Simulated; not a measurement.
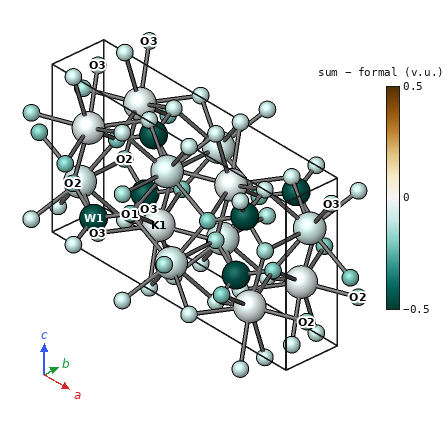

Atoms of K₂WO₄ (C2/m) coloured by their computed bond-valence sum less the size of their formal valence (view slightly off an axis).

Bond valence s = exp((R0 − d)/b), R0 fitted to published crystal structures with b = 0.37 Å; R0 in Å: W6+–O 1.913; K+–O 2.088.

Source of the atomic positions: the geometry relaxed (final pressure about 1.1 GPa) with DFT, PAW plane waves, pbe.

```
O W K
1.0
    12.43946    0.00000    0.00000
     0.00000    6.12937    0.00000
    -3.32255    0.00000    6.82434
O W K
16 4 8
Cartesian
  2.8813 0.0000 2.6267
  0.0158 3.0647 4.1976
  -0.0968 0.0000 2.4785
  2.9940 3.0647 4.3458
  1.5233 1.4612 0.5207
  1.3739 4.5259 6.3037
  1.3739 1.6035 6.3037
  1.5233 4.6682 0.5207
  9.1011 3.0647 2.6267
  6.2356 0.0000 4.1976
  6.1229 3.0647 2.4785
  9.2137 0.0000 4.3458
  7.7431 4.5259 0.5207
  7.5936 1.4612 6.3037
  7.5936 4.6682 6.3037
  7.7431 1.6035 0.5207
  1.4417 0.0000 1.5536
  1.4555 3.0647 5.2707
  7.6614 3.0647 1.5536
  7.6752 0.0000 5.2707
  3.4553 3.0647 1.7227
  -0.5581 0.0000 5.1016
  -0.6697 3.0647 1.6000
  3.5669 0.0000 5.2243
  9.6750 0.0000 1.7227
  5.6616 3.0647 5.1016
  5.5500 0.0000 1.6000
  9.7866 3.0647 5.2243
```

Site labels: O1 at 0.334, 0.000, 0.385; W1 at 0.177, 0.000, 0.228; O2 at 0.089, 0.000, 0.363; O3 at 0.143, 0.238, 0.076; K1 at 0.345, 0.500, 0.252; K2 at 0.009, 0.500, 0.234.

### Which site departs most from its formal valence?

W1, whose sum is 5.55 against 6: it is underbonded, its bonds being long for the ion.

### Give the sums of all sites.

```
site              x, y, z  formal valence  bond-valence sum  difference
  O1  0.334, 0.000, 0.385              −2              1.79       -0.21
  W1  0.177, 0.000, 0.228              +6              5.55       -0.45
  O2  0.089, 0.000, 0.363              −2              1.84       -0.16
  O3  0.143, 0.238, 0.076              −2              1.90       -0.10
  K1  0.345, 0.500, 0.252              +1              0.96       -0.04
  K2  0.009, 0.500, 0.234              +1              0.93       -0.07
```

### Is the structure strained by this measure?

The global instability index (root mean square of the differences over all atoms) is 0.21 v.u.: above 0.2, which by the usual rule of thumb marks a strained structure, or a parameter that doesn't suit the bond. Cells relaxed with PBE tend to have slightly long bonds, which would lower such sums; a cell held at other lengths needn't follow.

Cost: the run behind this (14 atoms in its input) needed 3.2 min of wall time on 2 threads of Intel Xeon Platinum 8259CL (Skylake/Cascade Lake), with a peak memory of 0.82 GiB. Command: `dft run input.yaml --threads 2 --pin off --max-ram 2560MiB --backend cpu --events-out ev --progress --plain --runs-dir out`. The host was shared, so the time is rough. The program was a development build.
